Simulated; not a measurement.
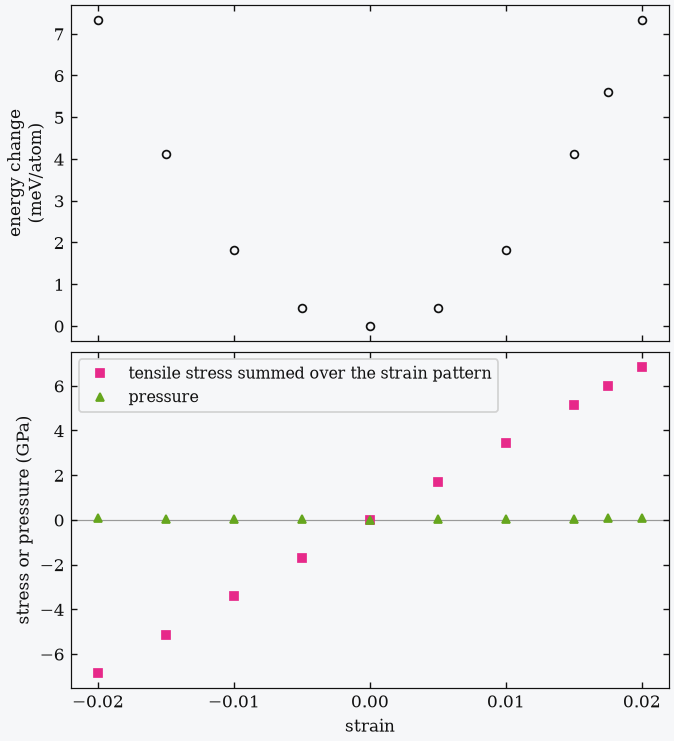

**Figure.** Energy change, tensile stress summed over the strain pattern and pressure against strain for SnO, space group Cmce (No. 64).

The energy rises on both sides of the starting structure, which is therefore a minimum along this path. The energy change is 7.33 meV/atom at strain −0.0200 and 7.32 meV/atom at 0.0200; the lowest computed point is at strain 0.0000 (0.00 meV/atom). The tensile stress summed over the strain pattern rises from −6.8 GPa at strain −0.0200 to 6.8 GPa at 0.0200, and changes sign near 0.0000. The pressure goes from 0.095 GPa at strain −0.0200 to 0.095 GPa at 0.0200, not monotonically, with a low of 0.011 GPa at 0.0000. The slope of tensile stress is 342 GPa.

How it was computed, with an electronic-structure code: homogeneous strain of a crystal along one Voigt pattern with engineering shear, fractional coordinates fixed, by plane-wave density functional theory with PAW datasets, free energies less that of the undisturbed cell, pressure positive in compression; scalar-relativistic. Level: PBEsol, no spin polarisation.

- wave cutoff: 420 eV
- k mesh: 10×10×4
- occupations: Gaussian
- smearing width: 0.15 eV
- k shift: (0, 0, 0) (mesh steps)
- start: relaxed
- strain pattern: (1, -1, 0, 0, 0, 0) (xx yy zz yz xz xy with engineering shear)

Structure:
```yaml
crystal:
  lattice:
    - [2.69046, -2.69048, 0.00000]
    - [2.69046, 2.69048, 0.00000]
    - [0.00000, 0.00000, 9.49482]
  atoms:
    - { symbol: Sn, position: [0.99919, 0.00081, 0.99986] }
    - { symbol: Sn, position: [0.00081, 0.99919, 0.49986] }
    - { symbol: Sn, position: [0.50081, 0.49919, 0.25714] }
    - { symbol: Sn, position: [0.49919, 0.50081, 0.75714] }
    - { symbol: O, position: [0.00078, 0.49922, 0.37850] }
    - { symbol: O, position: [0.99922, 0.50078, 0.87850] }
    - { symbol: O, position: [0.50078, 0.99922, 0.37850] }
    - { symbol: O, position: [0.49922, 0.00078, 0.87850] }
```

Timing: 10 of the runs behind this (PBEsol single point; inputs of 8 atoms) needed 42 to 64 s of wall time each (median 46 s), on 2 threads of AMD EPYC (Zen 3) or Intel Xeon at 2.5 GHz (Skylake/Cascade Lake). Launch command: `dft run input.yaml --threads 2 --pin off --max-ram 5120MiB --backend cpu --events-out ev --progress --plain --runs-dir out`. The hosts were shared, so the times are rough. The program was a development build.
